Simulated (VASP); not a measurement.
# Energy of ZrO2 along an even scaling of the cell

System: ZrO2 (12 atoms in the cell).
Method: Kohn-Sham DFT of a periodic cell, PBE, VASP PAW PBE potentials, recommended, no spin polarisation (VASP 6.6.1).

The 7 runs differ only in the geometry, by an even scaling of the cell at fixed fractional positions. The structure derives from an entry of the Crystallography Open Database.

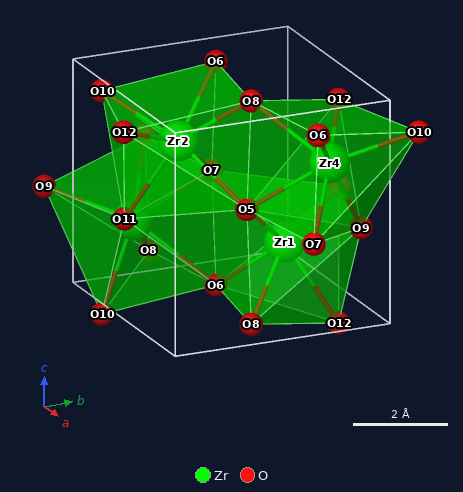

Figure 1. The structure of run 4 (polyhedral view of the cell of the calculation, seen slightly off an axis; polyhedra are completed across the faces of the cell; atoms are numbered from 1 in the order of the input).

### INCAR of run 4
```
SYSTEM = ZrO2
ALGO = Normal
EDIFF = 1E-7
ENCUT = 520
GGA = PE
ISIF = 2
ISMEAR = -1
LASPH = .TRUE.
LCHARG = .TRUE.
LELF = .TRUE.
LREAL = .FALSE.
LVHAR = .TRUE.
LWAVE = .FALSE.
NBANDS = 60
NELM = 60
PREC = Accurate
SIGMA = 0.05
```

### KPOINTS of run 4
```
k-points
0
G
  5 5 5
  0 0 0
```

### POSCAR of run 4
```
ZrO2
1.0
    5.2600000000      0.0000000000      0.0000000000
    0.0000000000      5.0680000000      0.0000000000
    0.0000000000      0.0000000000      5.0770000000
Zr O
4 8
Direct
    0.5300000000      0.7330000000      0.2500000000
    0.4700000000      0.2670000000      0.7500000000
    0.0300000000      0.2670000000      0.2500000000
    0.9700000000      0.7330000000      0.7500000000
    0.7290000000      0.4630000000      0.5000000000
    0.2710000000      0.5370000000      0.0000000000
    0.2290000000      0.5370000000      0.5000000000
    0.7710000000      0.4630000000      0.0000000000
    0.8610000000      0.9320000000      0.3940000000
    0.1390000000      0.0680000000      0.8940000000
    0.3610000000      0.0680000000      0.3940000000
    0.6390000000      0.9320000000      0.8940000000
```

Command:
```bash
cat potpaw_PBE.64/Zr_sv/POTCAR potpaw_PBE.64/O/POTCAR > POTCAR
mpirun -np 1 vasp_std > vasp.out
```

Run 6 has the same physical settings and fractional positions; its lattice vectors (Å) are:
```
   5.329218    0.000000    0.000000
   0.000000    5.134692    0.000000
   0.000000    0.000000    5.143810
```

### Results, with one run withheld

```tsv
run	volume per atom (Å³)	free energy per atom, from the lowest run given (meV)	pressure (GPa)	gap on the mesh (eV)
1	10.602	70.99	24.60	4.11
2	10.827	40.72	17.95	4.03
3	11.053	19.36	11.95	3.96
4	11.278	6.05	6.53	3.88
5	11.504	0.00	1.63	3.81
6	11.730	?	?	?
7	11.955	6.93	−6.77	3.66
```

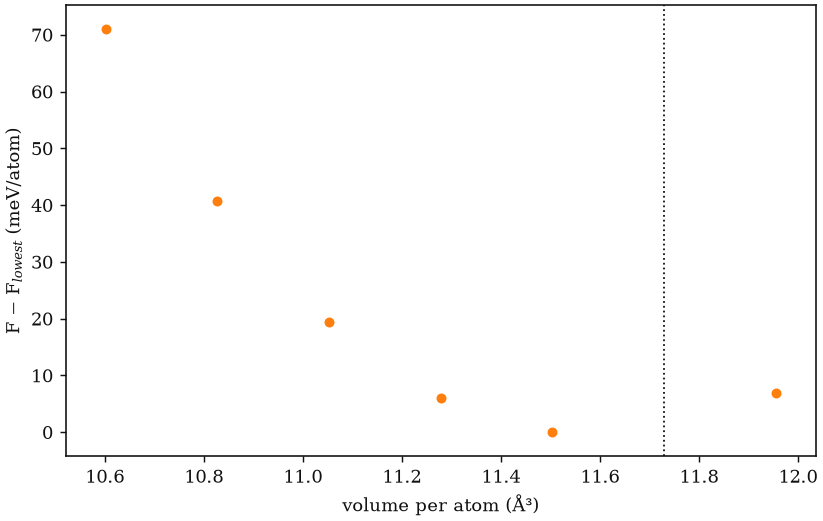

Figure 2. Free energy per atom of the runs given; the dotted line marks run 6.

What should run 6 give?

A cubic polynomial in V^(−2/3) (the Birch–Murnaghan form), fitted to the 6 runs given, misses them by at most 0.03 meV per atom. With x = V^(−2/3) − 0.19990 Å⁻², it reads F = 10.418 + 4649.4 x + 4.9488e+05 x² + 3.8072e+05 x³ (meV per atom). At run 6 it gives 0.52 meV per atom, and the run itself gives 0.51. The slope of the fit gives a pressure −dF/dV of −2.54 GPa there, and the run prints −2.78 GPa. The two needn't agree exactly: the fit is approximate, and the printed stress carries an error of its own. The fit has its minimum at 11.597 Å³ per atom, where V d²F/dV² gives 229 GPa. Cell shape and fractional positions are held, so this is the stiffness under even scaling; the relaxed bulk modulus wasn't computed. The gap on the mesh goes, without turning, from 4.11 eV in run 1 to 3.66 eV in run 7; run 6 has 3.73 eV. These are gaps of this functional on this mesh, which can miss the band edges; they aren't the measured gap.

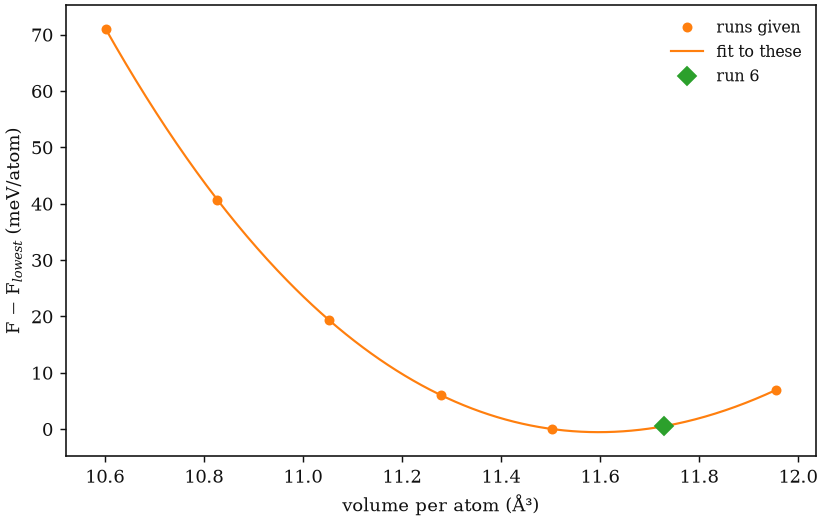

Figure 3. The fit and the withheld run.

### OSZICAR and lines of OUTCAR (run 6)
```
N       E                     dE             d eps       ncg     rms          rms(c)
DAV:   1     0.933179822100E+03    0.93318E+03   -0.53865E+04  3240   0.163E+03
DAV:   2    -0.585835131623E+02   -0.99176E+03   -0.95385E+03  3932   0.461E+02
DAV:   3    -0.133753653740E+03   -0.75170E+02   -0.74755E+02  4316   0.120E+02
DAV:   4    -0.139075753233E+03   -0.53221E+01   -0.53174E+01  5176   0.255E+01
DAV:   5    -0.139329419130E+03   -0.25367E+00   -0.25365E+00  4228   0.415E+00    0.483E+01
DAV:   6    -0.114726616853E+03    0.24603E+02   -0.12882E+02  4016   0.501E+01    0.197E+01
DAV:   7    -0.114852098092E+03   -0.12548E+00   -0.95186E+00  4464   0.122E+01    0.117E+01
DAV:   8    -0.114806507261E+03    0.45591E-01   -0.10153E+00  3808   0.485E+00    0.115E+00
DAV:   9    -0.114800463702E+03    0.60436E-02   -0.18940E-01  4096   0.162E+00    0.818E-01
DAV:  10    -0.114802608614E+03   -0.21449E-02   -0.31531E-02  3960   0.948E-01    0.359E-01
DAV:  11    -0.114803366078E+03   -0.75746E-03   -0.31969E-03  4120   0.286E-01    0.532E-02
DAV:  12    -0.114803410325E+03   -0.44246E-04   -0.66332E-04  3720   0.111E-01    0.741E-02
DAV:  13    -0.114803389954E+03    0.20371E-04   -0.40698E-04  3680   0.893E-02    0.350E-02
DAV:  14    -0.114803385849E+03    0.41047E-05   -0.46467E-05  3896   0.332E-02    0.571E-03
DAV:  15    -0.114803387186E+03   -0.13364E-05   -0.28109E-06  4416   0.764E-03    0.182E-03
DAV:  16    -0.114803387306E+03   -0.12040E-06   -0.45722E-07  2996   0.341E-03    0.270E-03
DAV:  17    -0.114803387165E+03    0.14128E-06   -0.13727E-07  2344   0.213E-03    0.286E-04
DAV:  18    -0.114803387216E+03   -0.51625E-07   -0.52321E-08  1988   0.971E-04
   1 F= -.11480339E+03 E0= -.11480339E+03  d E =-.690407E-10
[... from OUTCAR:]
  free energy    TOTEN  =      -114.80338722 eV
  energy without entropy =     -114.80338722  energy(sigma->0) =     -114.80338722
 E-fermi :   7.1229     XC(G=0): -11.4245     alpha+bet :-14.8015
  free  energy   TOTEN  =      -114.8033872163 eV
  energy  without entropy=     -114.8033872162  energy(sigma->0) =     -114.80338722
```

Wall time of the runs with 12 atoms in the input: PBE equation of state (6 runs), 1.8 to 2 min each; PBE single point, 1.9 min. They ran on one MPI rank of Intel Xeon 6975P-C (Granite Rapids). The times give a sense of scale, and aren't a controlled comparison. The hosts were shared with other jobs.
